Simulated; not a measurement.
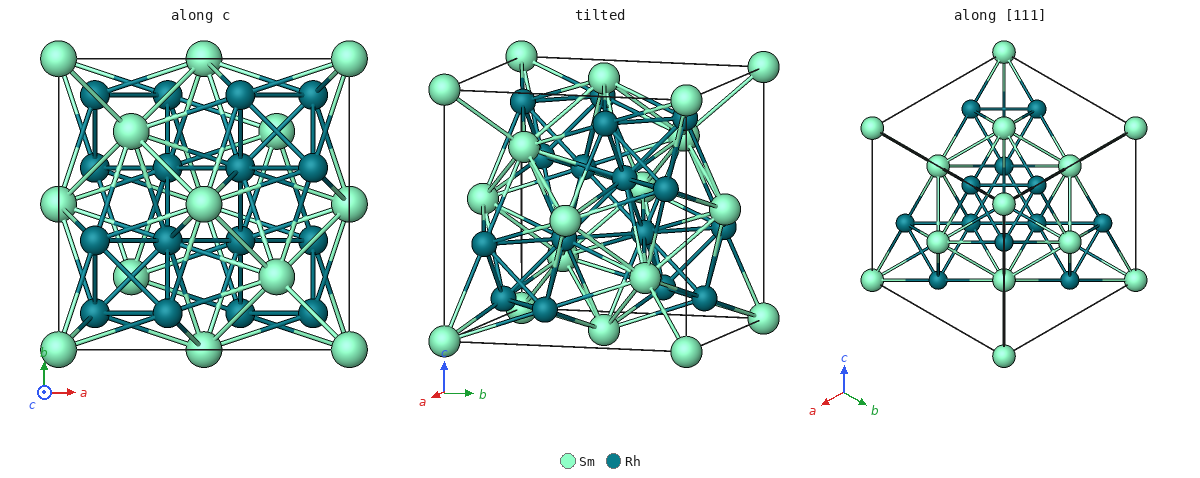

Ball-and-stick drawing of the structure, looking along the c axis, slightly off an axis and along [111]. The box is the conventional unit cell; atoms on or close to its faces, edges and corners are drawn wherever they repeat.

Bonding distances used: Rh–Rh up to 2.99 Å, Rh–Sm up to 3.50 Å, Sm–Sm up to 3.58 Å (cut-off distances).

**Formula?**

SmRh₂. The cell holds 8 Sm, 16 Rh, counting shared atoms by their share.

**What space-group symmetry does the structure have?**

Fd-3m (No. 227), with Sm on 8a and Rh on 16d.

**Which prototype does it follow?**

Cubic Laves phase (C15, MgCu₂ type).

**Describe the connectivity.**

The bonds build a three-dimensional framework.

It goes back to a structure as deposited in the Crystallography Open Database. Earlier steps of the study may have refined or changed the cell and positions. An electronic-structure calculation with the program was run on it.

At this level of theory the cell isn't at rest (compressed, at 5 GPa), so its distances can differ from those at equilibrium, the more so the softer the solid.

Cost: the run behind this (6 atoms in its input) took 14 min on 2 threads (processor not recorded). The program was a development build.
